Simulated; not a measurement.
## Run report: BN, single-point calculation

System: BN (P6₃/mmc, 4 atoms in the cell).
Method: DFT, PBE, plane waves, PAW, spin-polarised.

The structure derives from an entry of the Crystallography Open Database. Figures and captions count atoms from 1; the log counts them from 0 in places.

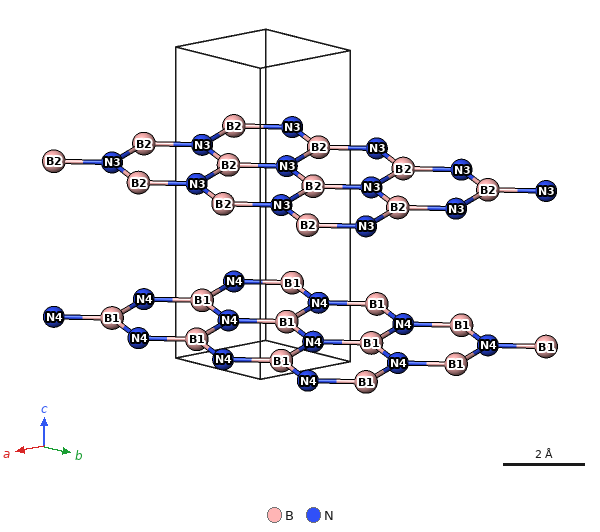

*The input geometry (ball-and-stick view of the cell of the calculation, repeated 3 × 4 × 1, seen at an oblique angle; atoms are numbered from 1 in the order of the input). An atom can appear more than once, as a periodic image.*

Near neighbours in the periodic cell (some may lie outside the picture): B has 3 N at 1.45 Å; N has 3 B at 1.45 Å.

Results in brief

| quantity | value |
| --- | --- |
| outcome | converged |
| space group (tolerance 0.01 Å) | P6₃/mmc (194) |
| electrons treated | 16 |
| free energy | −1084.8324 eV |
| Fermi energy | 2.213 eV |
| gap on the k-point mesh | 4.69 eV |
| net moment of the cell | 0.00 μB |
| integrated absolute moment | 0.00 μB |
| pressure | 0.18 GPa |
| largest force (length of the vector) | under 0.001 eV/Å |
| hardware | 4 threads of Arm Neoverse V2, 24 GiB of memory available, shared host |
| peak memory | 0.26 GiB |

Notes

Settings noted for this run: magnetization = {"spin_polarized": true}, kpoints.mp_grid.grid = [5, 5, 1], scf.occupations.width = null, scf.occupations.method = "tetrahedron_uncorrected". These settings are looser than, or depart from, a standard set-up, so the numbers are not reference values for this system. Warnings of the run: spin is on but no starting moments are given. The mesh needn't hold the band edges, so the true gap of this method can differ.

Input file
```yaml
crystal:
  lattice:
    - [2.512179177458, 2.886759202671e-11, 0.0]
    - [-1.256089588754, 2.175610986522, 0.0]
    - [0.0, 0.0, 8.3870107525]
  atoms:
    - { symbol: B, position: [0.3333333333333, 0.6666666666667, 0.25] }
    - { symbol: B, position: [0.6666666666667, 0.3333333333333, 0.75] }
    - { symbol: "N", position: [0.3333333333333, 0.6666666666667, 0.75] }
    - { symbol: "N", position: [0.6666666666667, 0.3333333333333, 0.25] }
basis:
  ecutwfc: 420
  ecutrho_ratio: 4
kpoints:
  mp_grid: { grid: [5, 5, 1] }
hamiltonian:
  xc: pbe
scf:
  occupations: { method: tetrahedron_uncorrected }
output:
  forces: true
  stress: true
  write_density: true
  write_potential: true
  elf: true
  volumetric_format: npy
magnetization:
  spin_polarized: true
```

Run as:
```bash
dft run input.yaml --threads 4 --pin off --max-ram 7168MiB --backend cpu --events-out ev --progress --plain --runs-dir out
```

Log
```
band count auto-derived: 13 (N_el = 16.0; filled up to band 8; 12 by the electrons, moments and atoms)
Engine: dft, aarch64-unknown-linux-gnu
Pseudopotentials: kind: paw
Pseudopotential: B, paw, valence charge 3, recommended cutoff 420 eV (normal), B.paw
Pseudopotential: N, paw, valence charge 5, recommended cutoff 420 eV (normal), N.paw
Functional definition: PBE
  parameter kappa = 0.804
  parameter beta = 0.06672455060314922
  exchange = pbe_x(kappa = kappa, mu = beta*pi^2/3)
  correlation = pbe_c(beta = beta)
Crystal: 4 atoms, lattice volume = 45.839 Å³
Basis set: ecut = 420 eV, 887 PW (Γ), exchange–correlation on 36×36×120 points (8 copies of the dense FFT grid, shifted against one another)
Bands: 13, of which v1, the nominal top of the filled ones, is band 8 counted from 1 (7 counted from 0)
Symmetry: 24 space group operations
Space group: P63/mmc (ITA 194), of the structure as read, at distance tolerance 3.6e-5 Å
k-points: 5 of 25
Non-local potential: B, projectors of the file, l = 0: 2, l = 1: 2, l = 2: 1
Non-local potential: N, projectors of the file, l = 0: 2, l = 1: 2, l = 2: 1
PAW form: soft (Blöchl's): semilocal exchange-correlation on the pseudo side does not see the compensation charge
PAW one-centre angular grid: B, 110 points (default); XC on 64 Gauss nodes
PAW one-centre angular grid: N, 110 points (default); XC on 64 Gauss nodes
Initial density: superposition of atomic densities (chi_scale 0.1, normalization cell, long waves kept (reshape's long-wave potential 0.03 eV rms))
Initial wavefunctions: pseudopotential atomic-orbital guess
Functional: x = pbe(κ = 0.804, μ = 0.2195149727645171), c = pbe(β = 0.06672455060314922)
SCF iter   1: F=—  HF=-1087.671380 eV  |F-HF|=—  |Δ(HF+E_count)|=         —  Δρ=6.48e-2 (↑6.48e-2 ↓6.48e-2)  dr2=7.91e0  dr2_m=0.00e0  M=0.000 μB ∫|m|=0.000 μB  β_m=0.30  ethr=3.10e-3  ⟨swp⟩=6.6  Hψ=388  notcnv=0
preconditioner: auto → none  [insulator: Δε(μ)=6.378 eV  Ē_g=17.552 eV  n_scr=6 (ndim 8)  ℏωp=21.9 eV  f_vac=0.102  ε∞_Penn≈2.6]
SCF iter   2: F=—  HF=-1085.311126 eV  |F-HF|=—  |Δ(HF+E_count)|=    2.36e0  Δρ=2.99e-2 (↑2.99e-2 ↓2.99e-2)  dr2=1.34e0  dr2_m=0.00e0  M=0.000 μB ∫|m|=0.000 μB  β_m=0.38  ethr=3.10e-3  ⟨swp⟩=3.0  Hψ=177  notcnv=0  defer=5
SCF iter   3: F=—  HF=-1084.862164 eV  |F-HF|=—  |Δ(HF+E_count)|=   4.49e-1  Δρ=1.28e-2 (↑1.28e-2 ↓1.28e-2)  dr2=1.55e-1  dr2_m=0.00e0  M=0.000 μB ∫|m|=0.000 μB  β_m=0.51  ethr=3.10e-3  ⟨swp⟩=3.0  Hψ=141  notcnv=0  defer=5
SCF iter   4: F=—  HF=-1084.831792 eV  |F-HF|=—  |Δ(HF+E_count)|=   3.04e-2  Δρ=2.25e-3 (↑2.25e-3 ↓2.25e-3)  dr2=3.96e-3  dr2_m=0.00e0  M=0.000 μB ∫|m|=0.000 μB  β_m=0.73  ethr=9.72e-4  ⟨swp⟩=3.0  Hψ=145  notcnv=0  defer=5
SCF iter   5: F=—  HF=-1084.832481 eV  |F-HF|=—  |Δ(HF+E_count)|=   6.88e-4  Δρ=3.00e-4 (↑3.00e-4 ↓3.00e-4)  dr2=1.28e-4  dr2_m=0.00e0  M=0.000 μB ∫|m|=0.000 μB  β_m=0.72  ethr=2.47e-5  ⟨swp⟩=2.6  Hψ=133  notcnv=0  defer=5
SCF iter   6: F=—  HF=-1084.832435 eV  |F-HF|=—  |Δ(HF+E_count)|=   4.58e-5  Δρ=2.50e-5 (↑2.50e-5 ↓2.50e-5)  dr2=3.14e-7  dr2_m=0.00e0  M=0.000 μB ∫|m|=0.000 μB  β_m=0.86  ethr=7.98e-7  ⟨swp⟩=2.4  Hψ=111  notcnv=0  defer=5
SCF iter   7: F=—  HF=-1084.832363 eV  |F-HF|=—  |Δ(HF+E_count)|=   7.21e-5  Δρ=3.19e-6 (↑3.19e-6 ↓3.19e-6)  dr2=9.13e-9  dr2_m=0.00e0  M=0.000 μB ∫|m|=0.000 μB  β_m=0.78  ethr=6.25e-10  ⟨swp⟩=12.4  Hψ=498  notcnv=0
iter 8 met the thresholds in force, and the SCF goes on: an eigenvalue changes by 10.38 meV, over its tolerance of 10.00 meV (output.eigenvalues, Limitations)
SCF iter   8: F=-1084.832363 eV  HF=-1084.832363 eV  |F-HF|=9.76e-10  |Δ(HF+E_count)|=   6.89e-9  Δρ=9.60e-7 (↑9.60e-7 ↓9.60e-7)  dr2=8.73e-10  dr2_m=0.00e0  M=0.000 μB ∫|m|=0.000 μB  β_m=0.89  ethr=5.71e-11  ⟨swp⟩=4.8  Hψ=354  notcnv=0
SCF iter   9: F=-1084.832363 eV  HF=-1084.832363 eV  |F-HF|=1.00e-11  |Δ(HF+E_count)|=   1.18e-9  Δρ=4.28e-8 (↑4.28e-8 ↓4.28e-8)  dr2=1.70e-12  dr2_m=0.00e0  M=0.000 μB ∫|m|=0.000 μB  ethr=5.46e-12  ⟨swp⟩=4.0  Hψ=330  notcnv=0
SCF 1 converged in 9 iterations: F = -1084.832363 eV  dr2 = 1.70e-12
  greatest PAW one-centre occupation: 0.796 electrons in one spin orbital (limit 2), on the N atom at site 3 (counted from 0), in its partial waves of l = 0
SCF converged after 9 iterations
an eigenvalue changed by more than its tolerance at an iteration that met the thresholds in force, so the SCF went on 1 time: the last check found none over its tolerance
Magnetization: 0.0000 μB (8.0000 up, 8.0000 down)
Absolute magnetization: 0.0000 μB (∫|ρ↑−ρ↓|)
Spin contamination: 0.0000 ħ² per cell (⟨S²⟩ above its minimum at these occupations)
Per-site moments (μB) at R_I (Å): [(0.0, 0.5982930212975865), (0.0, 0.5982930212975865), (0.0, 0.5982930212975865), (0.0, 0.5982930212975865)]
Free energy (F): -1084.832363 eV
Harris-Foulkes:  -1084.832363 eV  (|F-HF|=1.00e-11)
Internal energy: -1084.832363 eV  (E = F + TS)
E sigma→0 (E₀):  -1084.832363 eV
Fermi energy:    2.213208 eV
--- Per-component energies (eV) ---
  E_band       = -73.253693
  E_kinetic    = 365.700608
  E_local      = -964.466041  (includes V_loc(G=0)·N_el)
  E_nonlocal   = 115.377575
  E_hartree    = 341.979136
  E_xc         = -184.037342
  E_vxc        = -228.263174  (∫ρ·V_xc dr)
  E_paw        = -413.525346  (= ΣΔE_a)
  E_vpaw       = -45.561155  (= ΣTr[D̂ρ^β])
  E_aug_tail   = 0.000196  (compensation charges beyond the density's cutoff)
  E_ewald      = -345.861148
  E_smearing   = -0.000000  (= −TS)
  E_closure    = 0.000000  (closes the sum)
  Σ components = -1084.832363   (vs F -1084.832363, Δ=0.00e0)
--- Forces (eV/Å), atoms counted from 1 ---
  atom   1  B      0.00000000    -0.00000000     0.00000000
  atom   2  B      0.00000000     0.00000000     0.00000000
  atom   3  N     -0.00000000    -0.00000000     0.00000000
  atom   4  N      0.00000000     0.00000000     0.00000000
  max |Σ_I F_I| component: 3.70e-16 eV/Å
--- Stress (GPa, compression-positive) ---
        0.006090      -0.000000       0.000000
        0.000000       0.006090       0.000000
        0.000000       0.000000       0.540851
  P = ⅓ Tr σ = 0.1843 GPa (1.843 kbar)
--- Band table (eV; the first three rows and the last of 10) ---
  k-point 0 ↑: bands = ["-15.0973", "-15.0585", "-2.9558", "-2.3715", "1.1842", "1.1842", "1.1855", "1.1855", "6.9062", "10.2380", "12.5266", "14.0583", "14.0583"]
  k-point 1 ↑: bands = ["-14.3489", "-14.3144", "-1.9284", "-1.4710", "-1.4656", "-1.3868", "0.0118", "0.0159", "8.1684", "10.6286", "12.7614", "12.8945", "13.6528"]
  k-point 2 ↑: bands = ["-12.5293", "-12.5102", "-5.5068", "-5.4986", "-1.3909", "-1.3860", "0.6930", "1.0526", "8.1675", "8.5118", "11.2015", "12.4622", "13.4911"]
  k-point 4 ↓: bands = ["-11.6965", "-11.6905", "-5.8709", "-5.8597", "-3.3776", "-3.3712", "2.0461", "2.2132", "7.2405", "7.4438", "14.1004", "14.8776", "15.0922"]
```

File rho_z.tsv
```
# z_ang	rho[e/angstrom^3]	rho_spin[e/angstrom^3]
# format = dft-planar-average/11
# lattice	2.512179177	0.000000000	0.000000000
# lattice	-1.256089589	2.175610987	0.000000000
# lattice	0.000000000	0.000000000	8.387010753
# sites	4
# site	5	-0.000000000	1.450407324	2.096752688
# site	5	1.256089589	0.725203662	6.290258064
# site	7	-0.000000000	1.450407324	6.290258064
# site	7	1.256089589	0.725203662	2.096752688
0.000000	6.518984e-3	0.000000e0
0.139784	7.286358e-3	0.000000e0
0.279567	9.792282e-3	0.000000e0
0.419351	1.468842e-2	0.000000e0
0.559134	2.295520e-2	0.000000e0
0.698918	3.648282e-2	0.000000e0
0.838701	5.854816e-2	0.000000e0
0.978485	9.419842e-2	0.000000e0
1.118268	1.504075e-1	0.000000e0
1.258052	2.375797e-1	0.000000e0
1.397835	3.693795e-1	0.000000e0
1.537619	5.582765e-1	0.000000e0
1.677402	7.979032e-1	0.000000e0
1.817186	1.037128e0	0.000000e0
1.956969	1.205589e0	0.000000e0
2.096753	1.264389e0	0.000000e0
2.236536	1.205589e0	0.000000e0
2.376320	1.037128e0	0.000000e0
2.516103	7.979032e-1	0.000000e0
2.655887	5.582765e-1	0.000000e0
2.795670	3.693795e-1	0.000000e0
2.935454	2.375797e-1	0.000000e0
3.075237	1.504075e-1	0.000000e0
3.215021	9.419842e-2	0.000000e0
3.354804	5.854816e-2	0.000000e0
3.494588	3.648282e-2	0.000000e0
3.634371	2.295520e-2	0.000000e0
3.774155	1.468842e-2	0.000000e0
3.913938	9.792282e-3	0.000000e0
4.053722	7.286358e-3	0.000000e0
4.193505	6.518984e-3	0.000000e0
4.333289	7.286358e-3	0.000000e0
4.473072	9.792282e-3	0.000000e0
4.612856	1.468842e-2	0.000000e0
4.752639	2.295520e-2	0.000000e0
4.892423	3.648282e-2	0.000000e0
5.032206	5.854816e-2	0.000000e0
5.171990	9.419842e-2	0.000000e0
5.311773	1.504075e-1	0.000000e0
5.451557	2.375797e-1	0.000000e0
5.591341	3.693795e-1	0.000000e0
5.731124	5.582765e-1	0.000000e0
5.870908	7.979032e-1	0.000000e0
6.010691	1.037128e0	0.000000e0
6.150475	1.205589e0	0.000000e0
6.290258	1.264389e0	0.000000e0
6.430042	1.205589e0	0.000000e0
6.569825	1.037128e0	0.000000e0
6.709609	7.979032e-1	0.000000e0
6.849392	5.582765e-1	0.000000e0
6.989176	3.693795e-1	0.000000e0
7.128959	2.375797e-1	0.000000e0
7.268743	1.504075e-1	0.000000e0
7.408526	9.419842e-2	0.000000e0
7.548310	5.854816e-2	0.000000e0
7.688093	3.648282e-2	0.000000e0
7.827877	2.295520e-2	0.000000e0
7.967660	1.468842e-2	0.000000e0
8.107444	9.792282e-3	0.000000e0
8.247227	7.286358e-3	0.000000e0
```

File v_z.tsv
```
# z_ang	v_es[eV]	v_tot_up[eV]	v_tot_dn[eV]
# format = dft-planar-average/11
# xc	pbe
# density_cutoff_ev	1680
# datasets	B=:simpson_from_first_knot:soft	N=:simpson_from_first_knot:soft
# lattice	2.512179177	0.000000000	0.000000000
# lattice	-1.256089589	2.175610987	0.000000000
# lattice	0.000000000	0.000000000	8.387010753
# sites	4
# site	5	-0.000000000	1.450407324	2.096752688
# site	5	1.256089589	0.725203662	6.290258064
# site	7	-0.000000000	1.450407324	6.290258064
# site	7	1.256089589	0.725203662	2.096752688
0.000000	8.217937e0	5.758582e0	5.758582e0
0.139784	8.208293e0	6.005056e0	6.005056e0
0.279567	8.168089e0	4.769309e0	4.769309e0
0.419351	8.097127e0	4.158569e0	4.158569e0
0.559134	7.968169e0	3.639554e0	3.639554e0
0.698918	7.762487e0	2.650544e0	2.650544e0
0.838701	7.417844e0	1.516760e0	1.516760e0
0.978485	6.872233e0	-2.090407e-1	-2.090407e-1
1.118268	5.966647e0	-2.257293e0	-2.257293e0
1.258052	4.614120e0	-5.048970e0	-5.048970e0
1.397835	2.211162e0	-8.838358e0	-8.838358e0
1.537619	-2.325073e0	-1.494509e1	-1.494509e1
1.677402	-8.514043e0	-2.237165e1	-2.237165e1
1.817186	-1.467772e1	-2.974114e1	-2.974114e1
1.956969	-1.909592e1	-3.480495e1	-3.480495e1
2.096753	-2.068017e1	-3.671358e1	-3.671358e1
2.236536	-1.909592e1	-3.480495e1	-3.480495e1
2.376320	-1.467772e1	-2.974114e1	-2.974114e1
2.516103	-8.514043e0	-2.237165e1	-2.237165e1
2.655887	-2.325073e0	-1.494509e1	-1.494509e1
2.795670	2.211162e0	-8.838358e0	-8.838358e0
2.935454	4.614120e0	-5.048970e0	-5.048970e0
3.075237	5.966647e0	-2.257293e0	-2.257293e0
3.215021	6.872233e0	-2.090407e-1	-2.090407e-1
3.354804	7.417844e0	1.516760e0	1.516760e0
3.494588	7.762487e0	2.650544e0	2.650544e0
3.634371	7.968169e0	3.639554e0	3.639554e0
3.774155	8.097127e0	4.158569e0	4.158569e0
3.913938	8.168089e0	4.769309e0	4.769309e0
4.053722	8.208293e0	6.005056e0	6.005056e0
4.193505	8.217937e0	5.758582e0	5.758582e0
4.333289	8.208293e0	6.005056e0	6.005056e0
4.473072	8.168089e0	4.769309e0	4.769309e0
4.612856	8.097127e0	4.158569e0	4.158569e0
4.752639	7.968169e0	3.639554e0	3.639554e0
4.892423	7.762487e0	2.650544e0	2.650544e0
5.032206	7.417844e0	1.516760e0	1.516760e0
5.171990	6.872233e0	-2.090407e-1	-2.090407e-1
5.311773	5.966647e0	-2.257293e0	-2.257293e0
5.451557	4.614120e0	-5.048970e0	-5.048970e0
5.591341	2.211162e0	-8.838358e0	-8.838358e0
5.731124	-2.325073e0	-1.494509e1	-1.494509e1
5.870908	-8.514043e0	-2.237165e1	-2.237165e1
6.010691	-1.467772e1	-2.974114e1	-2.974114e1
6.150475	-1.909592e1	-3.480495e1	-3.480495e1
6.290258	-2.068017e1	-3.671358e1	-3.671358e1
6.430042	-1.909592e1	-3.480495e1	-3.480495e1
6.569825	-1.467772e1	-2.974114e1	-2.974114e1
6.709609	-8.514043e0	-2.237165e1	-2.237165e1
6.849392	-2.325073e0	-1.494509e1	-1.494509e1
6.989176	2.211162e0	-8.838358e0	-8.838358e0
7.128959	4.614120e0	-5.048970e0	-5.048970e0
7.268743	5.966647e0	-2.257293e0	-2.257293e0
7.408526	6.872233e0	-2.090407e-1	-2.090407e-1
7.548310	7.417844e0	1.516760e0	1.516760e0
7.688093	7.762487e0	2.650544e0	2.650544e0
7.827877	7.968169e0	3.639554e0	3.639554e0
7.967660	8.097127e0	4.158569e0	4.158569e0
8.107444	8.168089e0	4.769309e0	4.769309e0
8.247227	8.208293e0	6.005056e0	6.005056e0
```
